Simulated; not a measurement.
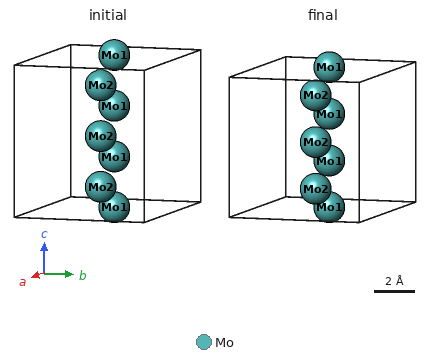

The structure of a wire of composition Mo before (left) and after (right) a relaxation, at one scale.

Style: spheres-only. Shown: the 3 repeat of the cell, with the vacuum cut short, slightly off an axis.

Case: strip chain of atoms.

Method: DFT PBE, scalar-relativistic, plane waves, PAW.

Input
```yaml
crystal:
  lattice:
    - [11.2, 0.0, 0.0]
    - [0.0, 9.3, 0.0]
    - [0.0, 0.0, 2.6111194715]
  atoms:
    - { symbol: Mo, position: [0.4010273111, 0.5, 0.0], spin: 1.5 }
    - { symbol: Mo, position: [0.5989726889, 0.5, 0.5], spin: 1.5 }
basis:
  ecutwfc: 420
kpoints:
  mp_grid: { grid: [1, 1, 25] }
hamiltonian:
  xc: pbe
scf:
  occupations: { method: gaussian, width: 0.05 }
output:
  forces: true
  stress: true
  eigenvalues: true
  populations: true
  write_density: true
  write_potential: true
  elf: true
  volumetric_format: npy
magnetization:
  spin_polarized: true
relax:
  adjacent_minimum: "off"
  f_tol: 0.01
  max_steps: 45
  cell: { fix: [a, b, alpha, beta, gamma], stress_tol: 0.03 }
```

Launched with:
```bash
dft run input.yaml --threads 2 --pin off --max-ram 5120MiB --backend cpu --events-out ev --progress --plain --runs-dir out
```

Q: What changed between the two?

A: The atoms keep their places relative to the structure's centre (all moves are under 0.005 Å). Along the periodic axis the drawn cell goes c 7.833 → 7.209 Å (−8.0 %). Near-neighbour distances that change, for instance: Mo1–Mo1 2.611 → 2.403 Å, Mo1–Mo2 2.573 → 2.520 Å. Bond angles that change, for instance: Mo2–Mo1–Mo2 61.0° → 57.0°, Mo1–Mo1–Mo2 120.5° → 118.5°, Mo1–Mo1–Mo2 59.5° → 61.5°. Over 5 accepted moves (7 points after the start) the energy falls by 0.326 eV per cell of the calculation. The largest force component goes from 1.2 to under 0.0001 eV/Å. The line search rejected the trial step at point 4 of the run, counted from 0. The SCF was repeated once at an unchanged geometry on a basis and grid sized afresh for the cell, which shifted the energy by 0.7 meV per cell of the calculation at most. The run took 61 s on 2 threads of Arm Neoverse V2, with other jobs on the host, peak memory 0.56 GiB.

Limits of the set-up: the k-point mesh may be coarse for a cell with partly filled bands.
